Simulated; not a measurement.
SiNi2: several calculations on one system

## 1. Relaxation

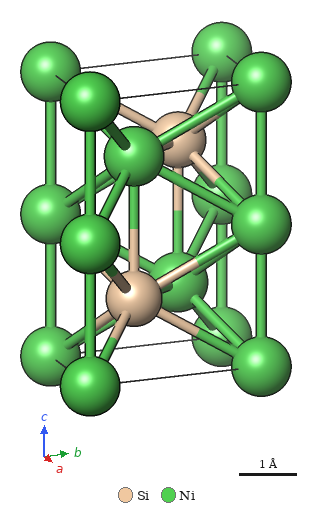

A crystal of SiNi₂ (set up in P6_3/mmc), before the relaxation. A ball-and-stick model of the cell of the calculation, seen slightly off an axis.

Case: volume × 1.10, shape and atoms relaxed.

All numbers below come from DFT PBEsol, scalar-relativistic, plane waves, PAW.

Input
```yaml
crystal:
  lattice:
    - [3.9823024971, 0.0, 0.0]
    - [-1.9911512486, 3.448775128, 0.0]
    - [0.0, 0.0, 5.1038761233]
  atoms:
    - { symbol: Si, position: [0.3333333333, 0.6666666667, 0.75] }
    - { symbol: Si, position: [0.6666666667, 0.3333333333, 0.25] }
    - { symbol: Ni, position: [0.0, 0.0, 0.0] }
    - { symbol: Ni, position: [0.0, 0.0, 0.5] }
    - { symbol: Ni, position: [0.3333333333, 0.6666666667, 0.25] }
    - { symbol: Ni, position: [0.6666666667, 0.3333333333, 0.75] }
basis:
  ecutwfc: 420
kpoints:
  mp_grid: { grid: [12, 12, 8] }
hamiltonian:
  xc: pbesol
scf:
  occupations: { method: gaussian, width: 0.1 }
output:
  forces: true
  stress: true
  eigenvalues: true
relax:
  adjacent_minimum: "off"
  f_tol: 0.01
  max_steps: 30
  cell: { stress_tol: 0.1, fix: [volume] }
```

Launched with:
```bash
dft run input.yaml --threads 1 --pin off --max-ram 2560MiB --backend cpu --events-out ev --progress --plain --runs-dir out
```

Q: Where does the relaxation end?

A: After 2 accepted moves (3 points after the start) the energy has fallen by 0.2 meV per atom. All forces vanish by symmetry, so only the cell relaxes. Pressure: −17.31 GPa at the start and −17.16 GPa at the end. The SCF was repeated once at an unchanged geometry on a basis and grid sized afresh for the cell, which shifted the energy by less than 0.05 meV per atom at most. No atom moves by more than 0.005 Å relative to the cell. The drawn cell changes at constant volume: a = b 3.982 → 3.973 Å (−0.2 %), c 5.104 → 5.127 Å (+0.4 %). Near-neighbour distances that change, for instance: Ni3–Ni4 2.552 → 2.563 Å, Si1–Ni5 2.552 → 2.563 Å, Si1–Ni6 2.299 → 2.294 Å. The space group stays P6_3/mmc (No. 194).

Step by step:

| step | E − E(0), meV/atom | pressure, GPa | note |
| --- | --- | --- | --- |
| 0 | 0.00 | -17.31 |  |
| 1 | -0.12 | -17.26 |  |
| 2 | -0.20 | -17.16 |  |
| 3 | -0.20 | -17.16 | same geometry, new basis |

## 2. Relaxation

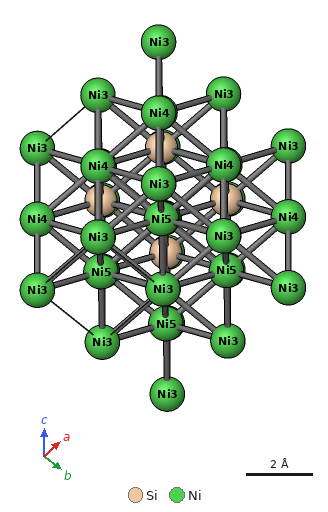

Solid SiNi2 (set up in P6_3/mmc), before the relaxation. A ball-and-stick model of the cell of the calculation, repeated 2 × 2 × 1 with one cell outlined, seen from a free direction.

Level of theory: DFT PBEsol, scalar-relativistic, plane waves, PAW.

Input file:
```yaml
crystal:
  lattice:
    - [3.836, 0.0, 0.0]
    - [-1.918, 3.3220734489, 0.0]
    - [0.0, 0.0, 4.948]
  atoms:
    - { symbol: Si, position: [0.3333333333, 0.6666666667, 0.75] }
    - { symbol: Si, position: [0.6666666667, 0.3333333333, 0.25] }
    - { symbol: Ni, position: [0.0, 0.0, 0.0] }
    - { symbol: Ni, position: [0.0, 0.0, 0.5] }
    - { symbol: Ni, position: [0.3333333333, 0.6666666667, 0.25] }
    - { symbol: Ni, position: [0.6666666667, 0.3333333333, 0.75] }
basis:
  ecutwfc: 420
kpoints:
  mp_grid: { grid: [12, 12, 8] }
hamiltonian:
  xc: pbesol
scf:
  occupations: { method: gaussian, width: 0.1 }
output:
  forces: true
  stress: true
  eigenvalues: true
  write_density: true
  write_potential: true
  elf: true
  volumetric_format: npy
relax:
  adjacent_minimum: "off"
  f_tol: 0.005
  max_steps: 80
  cell: { stress_tol: 0.05 }
```

Run as
```bash
dft run input.yaml --threads 1 --pin off --max-ram 2560MiB --backend cpu --events-out ev --progress --plain --runs-dir out
```

Q: What does the optimiser find from here?

A: No atom moves by more than 0.005 Å relative to the cell. Cell: a = b 3.836 → 3.868 Å (+0.8 %), c 4.948 → 4.917 Å (−0.6 %). Volume +1.1 %. Among the contacts that change: Si1–Ni6 2.215 → 2.233 Å, Ni3–Ni4 2.474 → 2.458 Å, Si1–Ni5 2.474 → 2.458 Å, Si1–Ni3 2.537 → 2.549 Å. The space group stays P6_3/mmc (No. 194). The energy falls by 14.8 meV per cell of the calculation in 3 accepted moves (4 points after the start). All forces vanish by symmetry, so only the cell relaxes. Pressure: 2.88 GPa at the start and −0.01 GPa at the end. The SCF was repeated once at an unchanged geometry on a basis and grid sized afresh for the cell, which shifted the energy by 0.3 meV per cell of the calculation at most. Cost: 87 s on 1 thread of Arm Neoverse V2, with other jobs on the host, peak memory 0.49 GiB.

Step by step:

| step | E − E(0), meV/atom | pressure, GPa | volume, Å³/atom | note |
| --- | --- | --- | --- | --- |
| 0 | 0.00 | 2.88 | 10.509 |  |
| 1 | -1.64 | 1.35 | 10.569 |  |
| 2 | -2.41 | -0.03 | 10.622 |  |
| 3 | -2.41 | -0.02 | 10.621 |  |
| 4 | -2.46 | -0.01 | 10.621 | same geometry, new basis |

After the run, drawn alike:

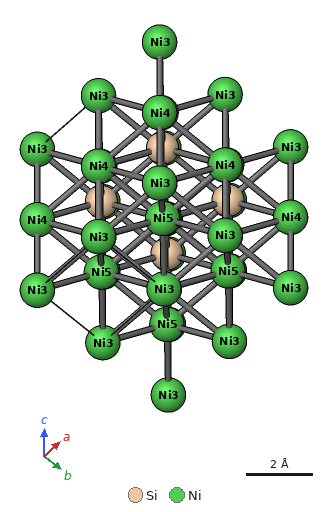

## 3. A change

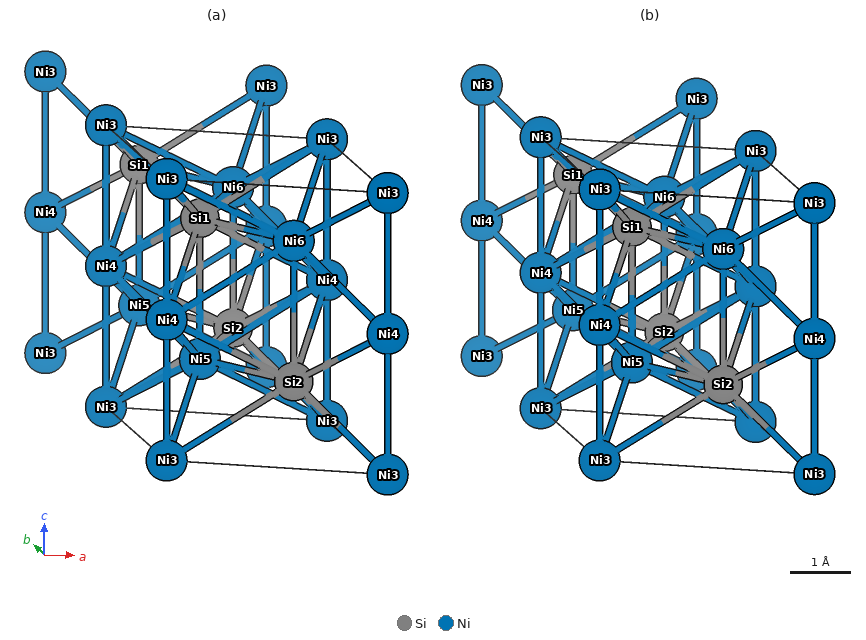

Left: a crystal of SiNi$_{2}$ (set up in P6_3/mmc). Right: the same structure after one change, at the same scale. The picture is a ball-and-stick view of the cell of the calculation, repeated 1 × 2 × 1 with one cell outlined, seen slightly off an axis.

The calculation used an electronic-structure code, DFT PBEsol, scalar-relativistic, plane waves, PAW. Set-up: plane-wave cutoff 420 eV; k-point mesh 12 × 12 × 8; occupations gaussian; smearing width 0.1 eV; no spin polarisation.

Q: What was changed?

A: The volume is changed by −9.0 %. The cell's shape and the atoms are relaxed at that volume.

Q: What does the change do?

A: The energy rises by 72.1 meV per atom. Pressure: 0.0 GPa before, 26.5 GPa after. The drawn cell changes as follows: a = b 3.868 → 3.761 Å (−2.8 %), c 4.917 → 4.733 Å (−3.7 %); the volume changes by −9.0 %. The atoms keep their places relative to the cell (all moves are under 0.005 Å). Some distances before and after: Ni–Si 2.458 → 2.367 Å, Ni–Ni 2.458 → 2.367 Å, Ni–Si 2.549 → 2.473 Å, Ni–Ni 2.549 → 2.473 Å. The space group stays P6_3/mmc (No. 194).
